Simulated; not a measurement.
Single-point calculation of SnS$_{2}$

The run: single-point calculation of SnS$_{2}$ (slab, 12 atoms in the cell). Method and program: DFT, revPBE, plane waves, PAW, no spin polarisation.

The structure derives from an entry of the Crystallography Open Database. Figures and captions count atoms from 1; the log counts them from 0 in places.

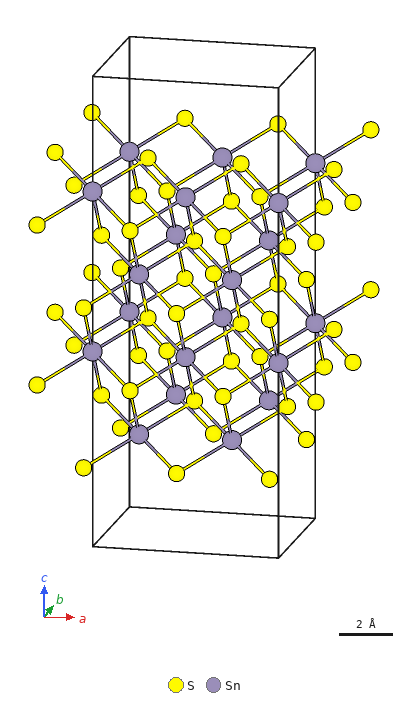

Fig. 1: The input geometry (ball-and-stick view of the 2 × 1 repeat of the cell, with the vacuum cut short, seen slightly off an axis; bonded neighbours outside the cell are drawn too). Near neighbours in the crystal (not all of them lie inside the picture): S has 2 Sn at 2.57 Å; Sn has 5 S at 2.57 Å; S has 3 Sn at 2.57 Å; Sn has 6 S at 2.57 Å.

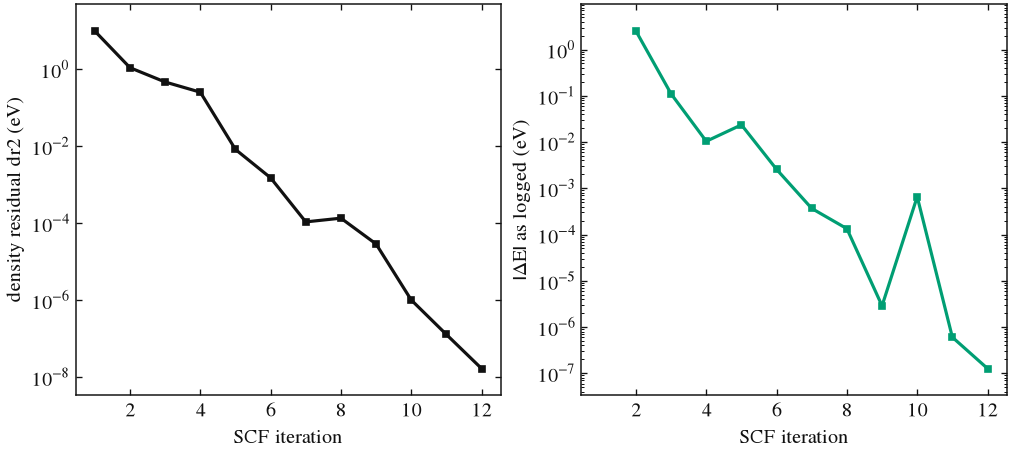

Fig. 2: Convergence of the self-consistent field: density residual dr2 and size of the energy change against the SCF iteration. The residual falls almost steadily, with no more than small rises.

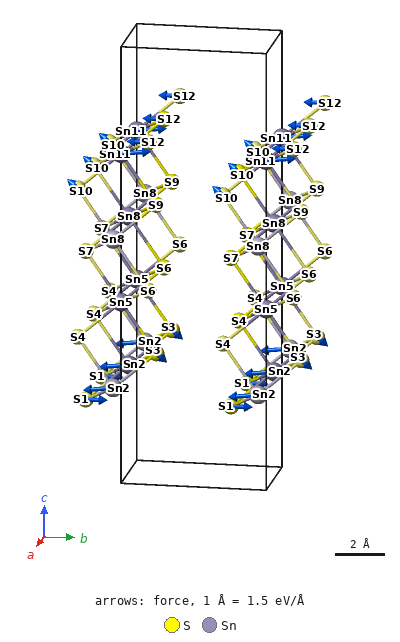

Fig. 3: Forces on the atoms as blue arrows (ball-and-stick view of the cell of the calculation, with the vacuum cut short, seen slightly off an axis; neighbours outside the cell are drawn fainter; atoms are numbered from 1 in the order of the input); the smallest are left out. The largest act on Sn2, Sn11 (1.92 eV/Å); S1, S12 (1.38 eV/Å); S3, S10 (0.89 eV/Å). The geometry is not a stationary point of this energy.

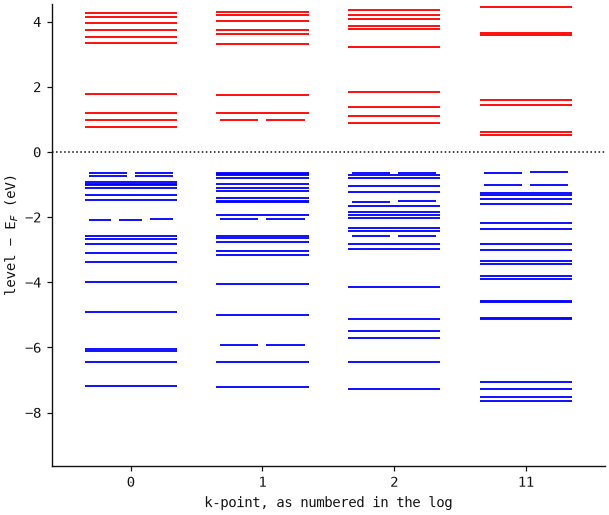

Fig. 4: Kohn–Sham levels near the Fermi level (dotted) at the few k-points that the log prints; levels within 0.02 eV of each other stand side by side. Among these points the highest filled and lowest empty levels are 1.16 eV apart; the gap on the full mesh, 1.05 eV, has an edge at a point that isn't printed.

These pictures come from the run below.

Input file:
```yaml
crystal:
  lattice:
    - [3.6513143057, 0.0, 0.0]
    - [0.0, 6.0589189068, 0.0]
    - [0.0, 0.0, 26.594480135]
  atoms:
    - { symbol: S, position: [0.0, 0.7567569613, 0.2820134089] }
    - { symbol: Sn, position: [0.5, 0.0, 0.3216473345] }
    - { symbol: S, position: [0.0, 0.2432430387, 0.3612812602] }
    - { symbol: S, position: [0.5, 0.7567569613, 0.4009151858] }
    - { symbol: Sn, position: [0.0, 0.0, 0.4405491115] }
    - { symbol: S, position: [0.5, 0.2432430387, 0.4801830372] }
    - { symbol: S, position: [0.0, 0.7567569613, 0.5198169628] }
    - { symbol: Sn, position: [0.5, 0.0, 0.5594508885] }
    - { symbol: S, position: [0.0, 0.2432430387, 0.5990848142] }
    - { symbol: S, position: [0.5, 0.7567569613, 0.6387187398] }
    - { symbol: Sn, position: [0.0, 0.0, 0.6783526655] }
    - { symbol: S, position: [0.5, 0.2432430387, 0.7179865911] }
kpoints:
  mp_grid: { grid: [7, 5, 1] }
hamiltonian:
  xc: revpbe
  pseudopotentials: { kind: paw, source: dft }
scf:
  occupations: { method: gaussian, width: 0.05 }
output:
  forces: true
  eigenvalues: true
  stress: true
efield:
  axis: 3
  dipole_correction: true
  ramp_width: 0.04
accuracy: medium
```

Launched with:
```bash
dft run input.yaml --threads 1 --pin off --max-ram 2560MiB --backend cpu --events-out ev --progress --plain --runs-dir out
```

Output:
```
Engine: dft, x86_64-unknown-linux-gnu
Pseudopotentials: kind: paw
Pseudopotential: S, paw, valence charge 6, recommended cutoff 510 eV (normal), S.paw
Pseudopotential: Sn, paw, valence charge 22, recommended cutoff 640 eV (normal), Sn.paw
Functional definition: revPBE
  parameter kappa = 1.245
  parameter beta = 0.06672455060314922
  exchange = pbe_x(kappa = kappa, mu = beta*pi^2/3)
  correlation = pbe_c(beta = beta)
Crystal: 12 atoms, lattice volume = 588.350 Å³
Basis set: ecut = 640 eV, 21767 PW (Γ), exchange–correlation on 72×120×500 points (8 copies of the dense FFT grid, shifted against one another)
Bands: 82, of which v1, the nominal top of the filled ones, is band 68 counted from 1 (67 counted from 0)
Symmetry: 2 space group operations
k-points: 12 of 35 (time reversal used)
Non-local potential: S, projectors of the file, l = 0: 2, l = 1: 2, l = 2: 2
Non-local potential: Sn, projectors of the file, l = 0: 3, l = 1: 3, l = 2: 3, l = 3: 2
PAW form: soft (Blöchl's): semilocal exchange-correlation on the pseudo side does not see the compensation charge
PAW frozen core: S, regenerated for the run's functional, and the local potential with it (the file was generated under x = pbe(κ = 0.804, μ = 0.2195149727645171), c = pbe(β = 0.06672455060314922))
PAW frozen core: Sn, regenerated for the run's functional, and the local potential with it (the file was generated under x = pbe(κ = 0.804, μ = 0.2195149727645171), c = pbe(β = 0.06672455060314922))
PAW one-centre angular grid: S, 110 points (default); XC on 64 Gauss nodes
PAW one-centre angular grid: Sn, 590 points (default); XC on 64 Gauss nodes
Initial density: superposition of atomic densities (neutral atoms: chi_scale 0, normalization atom)
Initial wavefunctions: pseudopotential atomic-orbital guess
Functional: x = revpbe(κ = 1.245, μ = 0.2195149727645171), c = pbe(β = 0.06672455060314922)
SCF iter   1: F=—  HF=-46167.230340 eV  |F-HF|=—  |Δ(HF+E_count)|=         —  Δρ=3.00e-2  dr2=9.84e0  ethr=3.10e-3  p=0.000 e·Å  D=6.19e-14 V/Å  ΔV_dip=-0.00 eV  dr2_dipole=1.34e-7  V_vac-E_F(+/−)=6.41/6.41 eV  ⟨swp⟩=11.0  Hψ=5025  notcnv=0  defer=18
efield: sawtooth ramp at fractional position 0.9800 (placed from the atoms, in the widest stretch of the axis that holds none; the zero of the levels goes with the place), width 0.0400; the density the first Hamiltonian is built on has a dipole p = 0.000 e·Å; the dipole correction subtracts the counter field D = 6.19e-14 V/Å, which shifts the + side's vacuum level by -0.00 eV against the − side's; the planar-averaged density in the ramp window peaks in size at 8.3e-9 e/Å³
preconditioner: auto → Resta (q_TF=auto, 2.137 Å⁻¹)  ε∞=2.1  [insulator: Δε(μ)=1.843 eV  Ē_g=15.198 eV  σ=0.050 eV  W_gap=1.00  n_scr=108 (ndim 8)  ℏωp=15.6 eV  f_vac=0.486  D(μ)=0.00/eV (n_scr^D=0)  ε∞_Penn≈2.1  vacuum switching on, ρ_ref=1.7e-2 e/Å³]
SCF iter   2: F=—  HF=-46164.716751 eV  |F-HF|=—  |Δ(HF+E_count)|=    2.51e0  Δρ=1.30e-2  dr2=1.10e0  ethr=3.10e-3  p=-0.000 e·Å  D=-8.19e-5 V/Å  ΔV_dip=0.00 eV  dr2_dipole=8.11e-7  V_vac-E_F(+/−)=6.05/6.04 eV  ⟨swp⟩=3.0  Hψ=1590  notcnv=0  defer=120
SCF iter   3: F=—  HF=-46164.606923 eV  |F-HF|=—  |Δ(HF+E_count)|=   1.10e-1  Δρ=6.67e-3  dr2=4.67e-1  ethr=8.08e-4  p=0.000 e·Å  D=1.08e-4 V/Å  ΔV_dip=-0.00 eV  dr2_dipole=1.51e-6  V_vac-E_F(+/−)=5.75/5.75 eV  ⟨swp⟩=3.2  Hψ=1445  notcnv=0  defer=120
SCF iter   4: F=—  HF=-46164.596533 eV  |F-HF|=—  |Δ(HF+E_count)|=   1.04e-2  Δρ=3.46e-3  dr2=2.54e-1  ethr=3.43e-4  p=-0.000 e·Å  D=-1.36e-4 V/Å  ΔV_dip=0.00 eV  dr2_dipole=2.55e-6  V_vac-E_F(+/−)=5.95/5.94 eV  ⟨swp⟩=3.3  Hψ=1276  notcnv=0  defer=120
SCF iter   5: F=—  HF=-46164.572910 eV  |F-HF|=—  |Δ(HF+E_count)|=   2.36e-2  Δρ=1.29e-3  dr2=8.26e-3  ethr=1.87e-4  p=0.000 e·Å  D=5.21e-5 V/Å  ΔV_dip=-0.00 eV  dr2_dipole=3.23e-7  V_vac-E_F(+/−)=5.83/5.83 eV  ⟨swp⟩=2.4  Hψ=1192  notcnv=0  defer=120
SCF iter   6: F=—  HF=-46164.575476 eV  |F-HF|=—  |Δ(HF+E_count)|=   2.57e-3  Δρ=3.96e-4  dr2=1.51e-3  ethr=6.07e-6  p=-0.000 e·Å  D=-1.17e-4 V/Å  ΔV_dip=0.00 eV  dr2_dipole=1.98e-6  V_vac-E_F(+/−)=5.82/5.81 eV  ⟨swp⟩=2.0  Hψ=1243  notcnv=0  defer=120
SCF iter   7: F=—  HF=-46164.575844 eV  |F-HF|=—  |Δ(HF+E_count)|=   3.67e-4  Δρ=1.36e-4  dr2=1.08e-4  ethr=1.11e-6  p=0.000 e·Å  D=1.44e-4 V/Å  ΔV_dip=-0.00 eV  dr2_dipole=2.94e-6  V_vac-E_F(+/−)=5.81/5.81 eV  ⟨swp⟩=2.0  Hψ=1224  notcnv=0  defer=120
SCF iter   8: F=—  HF=-46164.575978 eV  |F-HF|=—  |Δ(HF+E_count)|=   1.34e-4  Δρ=6.35e-5  dr2=1.35e-4  ethr=7.94e-8  p=-0.003 e·Å  D=-7.96e-4 V/Å  ΔV_dip=0.02 eV  dr2_dipole=8.66e-5  V_vac-E_F(+/−)=5.82/5.80 eV  ⟨swp⟩=3.2  Hψ=1584  notcnv=0  defer=120
SCF iter   9: F=—  HF=-46164.575975 eV  |F-HF|=—  |Δ(HF+E_count)|=   2.88e-6  Δρ=3.58e-5  dr2=2.88e-5  ethr=7.94e-8  p=0.001 e·Å  D=3.19e-4 V/Å  ΔV_dip=-0.01 eV  dr2_dipole=1.36e-5  V_vac-E_F(+/−)=5.80/5.81 eV  ⟨swp⟩=2.0  Hψ=1082  notcnv=0  defer=120
SCF iter  10: F=—  HF=-46164.575318 eV  |F-HF|=—  |Δ(HF+E_count)|=   6.57e-4  Δρ=1.10e-5  dr2=1.01e-6  ethr=2.12e-8  p=0.000 e·Å  D=3.68e-5 V/Å  ΔV_dip=-0.00 eV  dr2_dipole=1.54e-7  V_vac-E_F(+/−)=5.81/5.81 eV  ⟨swp⟩=2.0  Hψ=1120  notcnv=0  defer=120
SCF iter  11: F=—  HF=-46164.575319 eV  |F-HF|=—  |Δ(HF+E_count)|=   6.03e-7  Δρ=4.14e-6  dr2=1.28e-7  ethr=7.40e-10  p=0.000 e·Å  D=7.01e-6 V/Å  ΔV_dip=-0.00 eV  dr2_dipole=8.93e-9  V_vac-E_F(+/−)=5.81/5.81 eV  ⟨swp⟩=2.8  Hψ=1603  notcnv=0  defer=120
SCF iter  12: F=-46164.575319 eV  HF=-46164.575319 eV  |F-HF|=1.27e-8  |Δ(HF+E_count)|=   1.27e-7  Δρ=1.51e-6  dr2=1.67e-8  ethr=7.35e-11  p=0.000 e·Å  D=6.63e-7 V/Å  ΔV_dip=-0.00 eV  dr2_dipole=5.66e-11  V_vac-E_F(+/−)=5.81/5.81 eV  ⟨swp⟩=18.1  Hψ=5677  notcnv=0
SCF 1 converged in 12 iterations: F = -46164.575319 eV  dr2 = 1.67e-8
  greatest PAW one-centre occupation: 0.999 electrons in one spin orbital (limit 2), on the Sn atom at site 10 (counted from 0), in its partial waves of l = 0
SCF converged after 12 iterations
Free energy (F): -46164.575319 eV
Harris-Foulkes:  -46164.575319 eV  (|F-HF|=1.27e-8)
Internal energy: -46164.575319 eV  (E = F + TS)
E sigma→0 (E₀):  -46164.575319 eV
Fermi energy:    0.685705 eV
Dipole field:    D = -0.000005 V/Å  (p = -0.000017 e·Å, saw-weighted, corrected)
Work function:   Φ+ = 5.8077 eV   Φ− = 5.8076 eV
Levels:          The Fermi level and band energies are counted from a zero that moves with the ramp; work functions are not
--- Per-component energies (eV) ---
  E_band       = -4210.672590
  E_kinetic    = 4083.103345
  E_local      = -121560.856436  (includes V_loc(G=0)·N_el)
  E_nonlocal   = 1462.764080
  E_hartree    = 58092.820686
  E_xc         = -1495.753027
  E_vxc        = -1816.164333  (∫ρ·V_xc dr)
  E_paw        = -22403.801739  (= ΣΔE_a)
  E_vpaw       = -2565.178501  (= ΣTr[D̂ρ^β])
  E_aug_tail   = -0.000011  (compensation charges beyond the density's cutoff)
  E_efield     = 0.000000  (sawtooth field / dipole correction)
  E_vefield    = 0.000000  (∫n·V_field dr)
  E_ewald      = 35657.694931
  E_core_change = -0.547148  (= ΣΔE_core)
  E_smearing   = -0.000000  (= −TS)
  E_closure    = -0.000000  (closes the sum)
  Σ components = -46164.575319   (vs F -46164.575319, Δ=0.00e0)
--- Forces (eV/Å), atoms counted from 1 ---
  atom   1  S      0.00000000     1.38314041     0.01692406
  atom   2  Sn     0.00000000    -1.90176338    -0.23691946
  atom   3  S      0.00000000     0.68903019    -0.56826938
  atom   4  S      0.00000000     0.10548057     0.06581866
  atom   5  Sn     0.00000000    -0.32655049     0.10532877
  atom   6  S      0.00000000     0.26403640    -0.16671913
  atom   7  S      0.00000000    -0.26403455     0.16670327
  atom   8  Sn     0.00000000     0.32655575    -0.10531616
  atom   9  S      0.00000000    -0.10548355    -0.06581458
  atom  10  S      0.00000000    -0.68903114     0.56829207
  atom  11  Sn     0.00000000     1.90175650     0.23689132
  atom  12  S      0.00000000    -1.38313507    -0.01691410
  max |Σ_I F_I| component: 5.33e-6 eV/Å
--- Stress (GPa, compression-positive) ---
        0.813295       0.000000       0.000000
        0.000000       0.592173      -0.784725
        0.000000      -0.784725       1.563141
  P = ⅓ Tr σ = 0.9895 GPa (9.895 kbar)
--- Band table (eV; the first three rows and the last of 12) ---
  k-point 0: bands = ["-128.9656", "-128.9656", "-128.9656", "-128.9656", "-84.8138", "-84.8137", "-84.7568", "-84.7566", "-84.7397", "-84.7396", "-84.7366", "-84.7365", "-84.7030", "-84.7030", "-84.6993", "-84.6993", "-21.1189", "-21.0953", "-21.0678", "-21.0509", "-21.0213", "-21.0000", "-20.9968", "-20.9956", "-20.9825", "-20.9793", "-20.9753", "-20.9717", "-20.9651", "-20.9573", "-20.9521", "-20.9519", "-20.9283", "-20.9249", "-20.9200", "-20.9199", "-13.6576", "-13.2277", "-12.5597", "-11.7360", "-11.4774", "-11.4370", "-11.0993", "-11.0855", "-6.4910", "-5.7722", "-5.4351", "-5.3668", "-4.2144", "-3.3100", "-2.6806", "-2.4037", "-2.1506", "-1.9942", "-1.8793", "-1.3982", "-1.3910", "-1.3849", "-0.7962", "-0.6407", "-0.4307", "-0.3372", "-0.2819", "-0.2428", "-0.0656", "-0.0468", "0.0430", "0.0431", "1.4436", "1.6817", "1.8928", "2.4599", "4.0416", "4.2016", "4.4235", "4.6353", "4.8339", "4.9512", "5.6712", "5.9932", "6.0842", "6.1371"]
  k-point 1: bands = ["-128.9656", "-128.9656", "-128.9656", "-128.9656", "-84.8138", "-84.8137", "-84.7568", "-84.7566", "-84.7397", "-84.7396", "-84.7366", "-84.7365", "-84.7030", "-84.7030", "-84.6993", "-84.6993", "-21.1190", "-21.0954", "-21.0678", "-21.0509", "-21.0213", "-21.0000", "-20.9968", "-20.9957", "-20.9825", "-20.9793", "-20.9753", "-20.9717", "-20.9650", "-20.9573", "-20.9521", "-20.9519", "-20.9283", "-20.9249", "-20.9200", "-20.9199", "-13.6195", "-13.1919", "-12.5292", "-11.8207", "-11.5478", "-11.4501", "-11.1254", "-11.0884", "-6.5297", "-5.7564", "-5.2393", "-5.2274", "-4.3083", "-3.3586", "-2.4899", "-2.3677", "-2.0656", "-1.9619", "-1.8794", "-1.3778", "-1.3752", "-1.2427", "-0.8339", "-0.8110", "-0.7145", "-0.5116", "-0.4161", "-0.2887", "-0.1180", "-0.0057", "0.0203", "0.0434", "1.6632", "1.6741", "1.8962", "2.4397", "3.9955", "4.3106", "4.4289", "4.7049", "4.8972", "4.9695", "5.6118", "5.9659", "6.1553", "6.1744"]
  k-point 2: bands = ["-128.9656", "-128.9656", "-128.9656", "-128.9656", "-84.8138", "-84.8137", "-84.7568", "-84.7566", "-84.7397", "-84.7396", "-84.7366", "-84.7365", "-84.7030", "-84.7030", "-84.6993", "-84.6993", "-21.1191", "-21.0955", "-21.0678", "-21.0509", "-21.0213", "-21.0001", "-20.9967", "-20.9957", "-20.9824", "-20.9794", "-20.9753", "-20.9717", "-20.9650", "-20.9573", "-20.9521", "-20.9518", "-20.9283", "-20.9249", "-20.9200", "-20.9199", "-13.5512", "-13.1280", "-12.4752", "-11.9611", "-11.6659", "-11.4850", "-11.1581", "-11.0930", "-6.5855", "-5.7510", "-5.0293", "-4.8142", "-4.4292", "-3.4437", "-2.3036", "-2.1361", "-1.9048", "-1.9042", "-1.7360", "-1.6325", "-1.3444", "-1.2362", "-1.1456", "-0.9660", "-0.8416", "-0.8320", "-0.5394", "-0.3687", "-0.1053", "-0.0097", "0.0312", "0.0380", "1.5654", "1.7867", "2.0688", "2.5324", "3.9132", "4.4613", "4.5434", "4.7681", "4.8779", "5.0312", "5.5322", "5.8562", "6.0819", "6.1636"]
  k-point 11: bands = ["-128.9656", "-128.9656", "-128.9656", "-128.9656", "-84.8137", "-84.8137", "-84.7567", "-84.7567", "-84.7401", "-84.7400", "-84.7365", "-84.7365", "-84.7030", "-84.7030", "-84.6997", "-84.6997", "-21.0969", "-21.0961", "-21.0581", "-21.0447", "-21.0299", "-21.0266", "-21.0079", "-21.0076", "-20.9924", "-20.9899", "-20.9898", "-20.9886", "-20.9650", "-20.9638", "-20.9494", "-20.9478", "-20.9359", "-20.9339", "-20.8683", "-20.8682", "-12.2398", "-12.0203", "-11.7683", "-11.6260", "-11.2773", "-11.2288", "-10.4448", "-10.4412", "-6.9721", "-6.8447", "-6.5809", "-6.3740", "-4.4531", "-4.4081", "-3.9257", "-3.8728", "-3.2145", "-3.1286", "-2.7645", "-2.6500", "-2.3093", "-2.1240", "-1.6754", "-1.5070", "-0.9187", "-0.7667", "-0.6459", "-0.5681", "-0.3417", "-0.3388", "0.0450", "0.0606", "1.2185", "1.2928", "2.1158", "2.2914", "4.2820", "4.3410", "5.1277", "5.3090", "5.8046", "5.9031", "6.0237", "6.1057", "6.3314", "6.4399"]
```

Summary:

| quantity | value |
| --- | --- |
| outcome | converged |
| electrons treated | 136 |
| free energy | −46164.5753 eV |
| Fermi energy | 0.686 eV |
| gap on the k-point mesh | 1.05 eV |
| largest force (length of the vector) | 1.916 eV/Å |
| hardware | 1 thread of Intel Xeon @ 2.70GHz, 189 GiB of memory available, shared host |
| wall time | 5.1 min |
| peak memory | 1.5 GiB |

Notes:

Settings chosen away from the usual ones: hamiltonian.xc set to revpbe (from pbesol); accuracy set to medium; hamiltonian.pseudopotentials set to {"kind": "paw", "source": "dft"}; basis.ecutwfc removed.
